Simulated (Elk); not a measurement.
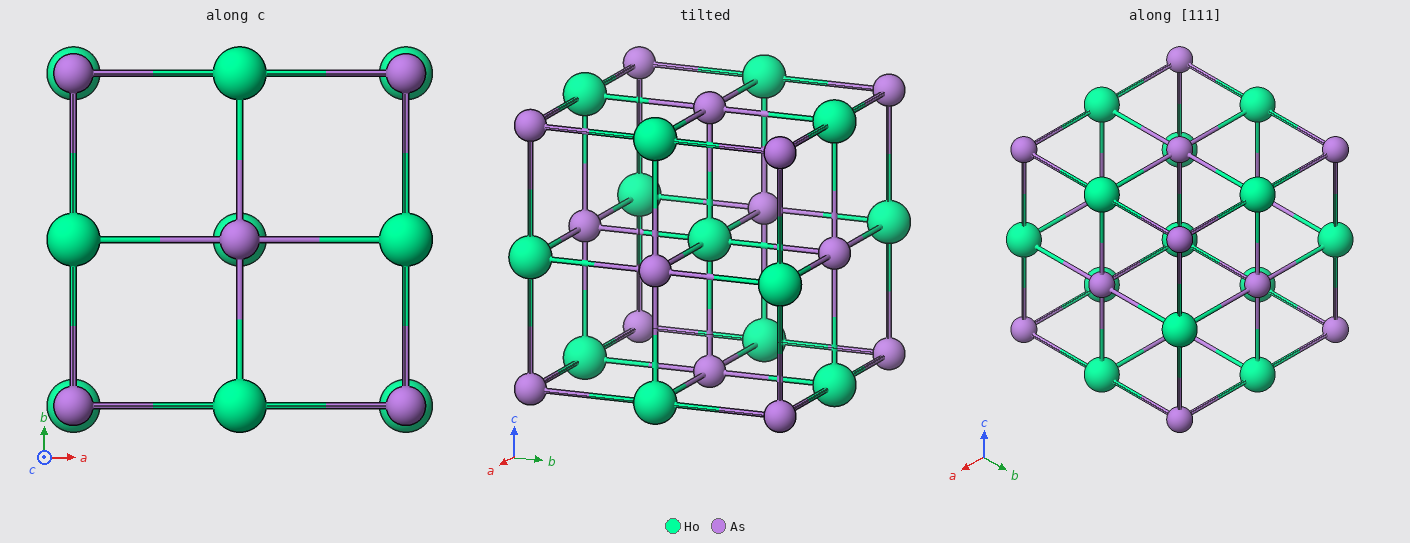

The image is a ball-and-stick drawing of a crystal, viewed along the c axis, slightly off an axis and along [111]. The edges of the conventional unit cell are marked.

Question: What is the formula unit?

Answer: HoAs. The cell holds 4 Ho, 4 As, counting shared atoms by their share.

Question: To which lattice type does it belong?

Answer: Face-centred cubic.

Question: What is the Hermann-Mauguin symbol of the space group?

Answer: Fm-3m (No. 225), with Ho on 4b and As on 4a.

Question: To which structure type does it belong?

Answer: Rock salt (NaCl type).

Question: Describe the environment of the Ho atoms.

Answer: Six As in an octahedral arrangement.

Question: How do the bonded atoms link up through the crystal?

Answer: The bonds build a three-dimensional framework.

It goes back to a structure listed in the Materials Project. The cell was then strained or its atoms displaced on purpose. It was run through Elk as a DFT input.

The Elk run behind this (2 atoms in its input) needed 2.5 min of wall time on one thread (processor not recorded).
